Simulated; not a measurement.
```yaml
crystal:
  lattice:
    - [3.79700, 0.00000, 0.00000]
    - [-1.89850, 3.28830, 0.00000]
    - [0.00000, 0.00000, 18.89001]
  atoms:
    - { symbol: Y, position: [0.00000, 0.00000, 0.24120] }
    - { symbol: Y, position: [0.66667, 0.33333, 0.57453] }
    - { symbol: Y, position: [0.33333, 0.66667, 0.90787] }
    - { symbol: Y, position: [0.66667, 0.33333, 0.09213] }
    - { symbol: Y, position: [0.33333, 0.66667, 0.42547] }
    - { symbol: Y, position: [0.00000, 0.00000, 0.75880] }
    - { symbol: O, position: [0.00000, 0.00000, 0.11700] }
    - { symbol: O, position: [0.66667, 0.33333, 0.45033] }
    - { symbol: O, position: [0.33333, 0.66667, 0.78367] }
    - { symbol: O, position: [0.66667, 0.33333, 0.21633] }
    - { symbol: O, position: [0.33333, 0.66667, 0.54967] }
    - { symbol: O, position: [0.00000, 0.00000, 0.88300] }
    - { symbol: F, position: [0.33333, 0.66667, 0.03867] }
    - { symbol: F, position: [0.00000, 0.00000, 0.37200] }
    - { symbol: F, position: [0.66667, 0.33333, 0.70533] }
    - { symbol: F, position: [0.33333, 0.66667, 0.29467] }
    - { symbol: F, position: [0.00000, 0.00000, 0.62800] }
    - { symbol: F, position: [0.66667, 0.33333, 0.96133] }
```

Space group R-3m; not relaxed (largest force 1.0 eV/Å); computed pressure about −7 GPa in this cell.

The calculation used DFT LDA, scalar-relativistic, plane waves, PAW.

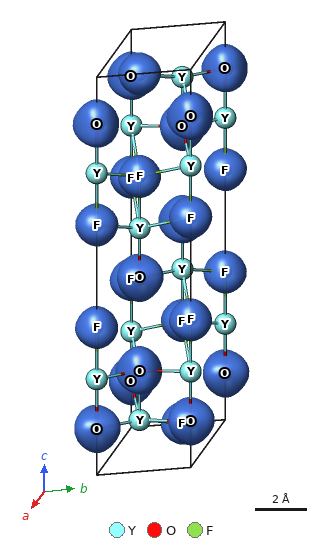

YOF. Isosurface of the ELF at 0.65 (blue), seen at an oblique angle. Only the valence region is drawn (cores and ρ < 0.01 e/Å³ removed). Sticks mark near contacts.

> Identify the bonds, lone pairs and shells in this picture.

The surface consists of six regions wrapped around F (the valence shell of each) and six regions wrapped around O (the valence shell of each), counted in one cell of 18 atoms. Regions shared between cells count once.

Values along the shortest contacts:
Y–O (2.24 Å): the ELF peaks at about 0.85 in the valence shell of O, 0.6 Å from its nucleus, and drops to about 0.15 between the two atoms (a closed-shell, largely ionic contact). Y–F (2.41 Å): the ELF is about 0.10 at the midpoint; an ionic contact with no shared pair.

> Does the calculation make it a metal, or give it a gap?

It is gapped, with a Kohn–Sham gap of 4.8 eV on the k-point mesh, an upper bound to the gap of this method.

The LDA single point behind this (6 atoms in its input) took 5.8 s of wall time on one thread of Arm Neoverse V2, with a peak memory of 0.35 GiB. Command: `dft run input.yaml --threads 1 --pin off --max-ram 2560MiB --backend cpu --events-out ev --progress --plain --runs-dir out`. The host was shared with other jobs. The program was a development build.
